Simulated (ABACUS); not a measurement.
**A series of single points on WC**

System: WC (P-6m2, 2 atoms in the cell).
Method: Kohn-Sham DFT of a periodic cell, PBE, PseudoDojo NC SR 0.4.1 PBE standard, no spin polarisation (ABACUS 3.10.1).

The 7 runs differ only in the geometry, by an even scaling of the cell at fixed fractional positions. The structure derives from an entry of the Crystallography Open Database.

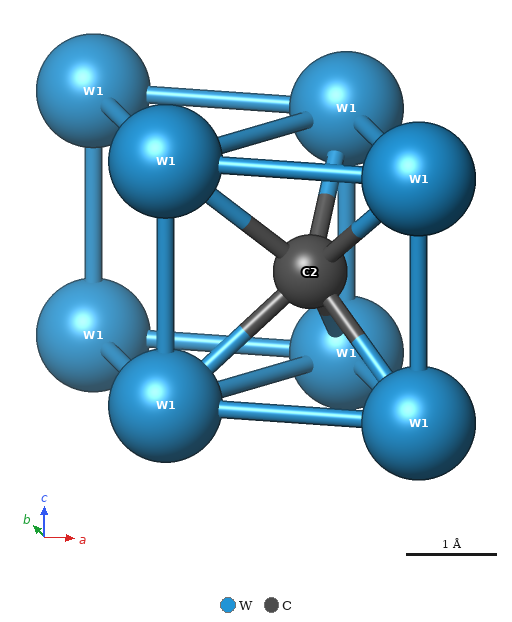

Figure 1. The structure of run 4 (ball-and-stick view of the cell of the calculation, seen slightly off an axis; atoms are numbered from 1 in the order of the input).

## Input file of run 4
```
INPUT_PARAMETERS
suffix              WC
calculation         scf
basis_type          pw
pseudo_dir          ./
symmetry            1
dft_functional      pbe
ecutwfc             82
pseudo_rcut         10
nspin               1
nbands              13
ks_solver           dav
smearing_method     fd
smearing_sigma      0.00367493
scf_thr             1e-08
scf_nmax            100
mixing_type         broyden
mixing_beta         0.7
cal_force           1
cal_stress          1
kpar                4
```

## File STRU of run 4
```
ATOMIC_SPECIES
W 183.8400 W.upf
C 12.0110 C.upf

LATTICE_CONSTANT
1.8897261246

LATTICE_VECTORS
2.9065000000 0.0000000000 0.0000000000
-1.4532500000 2.5171028361 0.0000000000
0.0000000000 0.0000000000 2.8366000000

ATOMIC_POSITIONS
Direct

W
0.0
1
0.0000000000 0.0000000000 0.0000000000 1 1 1

C
0.0
1
0.6666666667 0.3333333333 0.5000000000 1 1 1
```

## File KPT of run 4
```
K_POINTS
0
Gamma
10 10 9 0 0 0
```

Command:
```bash
OMP_NUM_THREADS=1 mpirun -np 4 abacus > log
```

Run 3 differs from it as follows:
```diff
-2.9065000000 0.0000000000 0.0000000000
--1.4532500000 2.5171028361 0.0000000000
-0.0000000000 0.0000000000 2.8366000000
+2.8869927008 0.0000000000 0.0000000000
+-1.4434963504 2.5002090195 0.0000000000
+0.0000000000 0.0000000000 2.8175618425
```

## Results, with one run withheld

| run | volume per atom (Å³) | free energy per atom, from the lowest run given (meV) | pressure (GPa) |
| --- | --- | --- | --- |
| 1 | 9.754 | 78.58 | 34.75 |
| 2 | 9.961 | 40.45 | 24.05 |
| 3 | 10.169 | ? | ? |
| 4 | 10.376 | 2.40 | 5.72 |
| 5 | 10.584 | 0.00 | −2.11 |
| 6 | 10.791 | 7.23 | −9.16 |
| 7 | 10.999 | 23.13 | −15.51 |

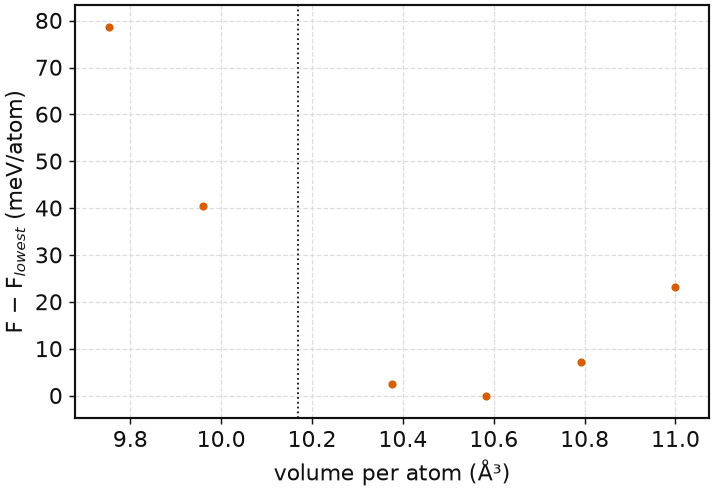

Figure 2. Free energy per atom of the runs given; the dotted line marks run 3.

Fit the runs given and predict run 3.

A cubic polynomial in V^(−2/3) (the Birch–Murnaghan form), fitted to the 6 runs given, misses them by at most 0.01 meV per atom. With x = V^(−2/3) − 0.20995 Å⁻², it reads F = 1.7452 + 2350.9 x + 6.6344e+05 x² + 6.5044e+05 x³ (meV per atom). At run 3 it gives 15.43 meV per atom, and the run itself gives 15.49. The slope of the fit gives a pressure −dF/dV of 14.51 GPa there, and the run prints 14.41 GPa. The two needn't agree exactly: the fit is approximate, and the printed stress carries an error of its own. The fit has its minimum at 10.528 Å³ per atom, where V d²F/dV² gives 387 GPa. Cell shape and fractional positions are held, so this is the stiffness under even scaling; the relaxed bulk modulus wasn't computed.

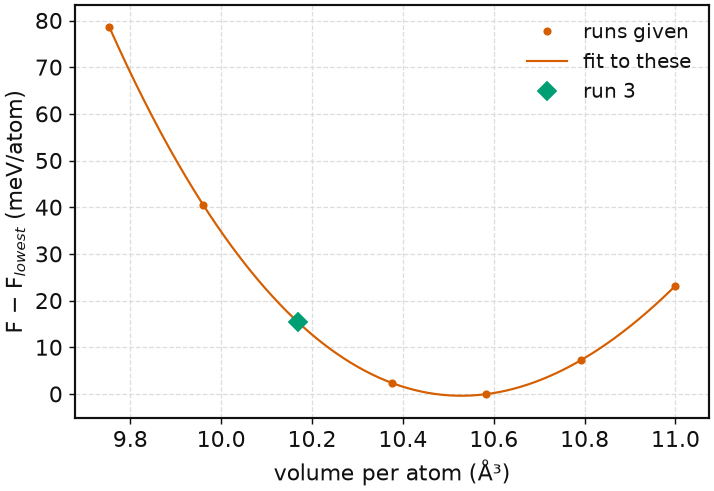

Figure 3. The fit and the withheld run.

## Some lines of the output (run 3)
```
[...]
                             Volume (A^3) = 20.3374
 E_Fermi        1.5885043175         21.6127100151
 E_Fermi        1.5284609955         20.7957787094
 E_Fermi        1.5480781988         21.0626844533
 E_Fermi        1.5444378118         21.0131544469
 E_Fermi        1.5444603418         21.0134609830
 E_Fermi        1.5447040506         21.0167768123
 E_Fermi        1.5446893419         21.0165766891
 E_KS(sigma->0) -163.7730802736      -2228.2470707328
 E_Fermi        1.5446803524         21.0164543807
 final etot is -2228.2480217 eV
 EFERMI = 21.016454381 eV
 TOTAL-PRESSURE: 144.099194 KBAR
 !FINAL_ETOT_IS -2228.2480217087409073 eV
```

Notes: Spin–orbit coupling is left out, which matters for W.

Run times: 7 timed runs behind this (PBE equation of state; inputs of 2 atoms) took 2.9 to 6 s of wall time each (median 3.2 s), on 4 MPI ranks of Intel Xeon 6975P-C (Granite Rapids). The hosts were shared, so the times are rough.
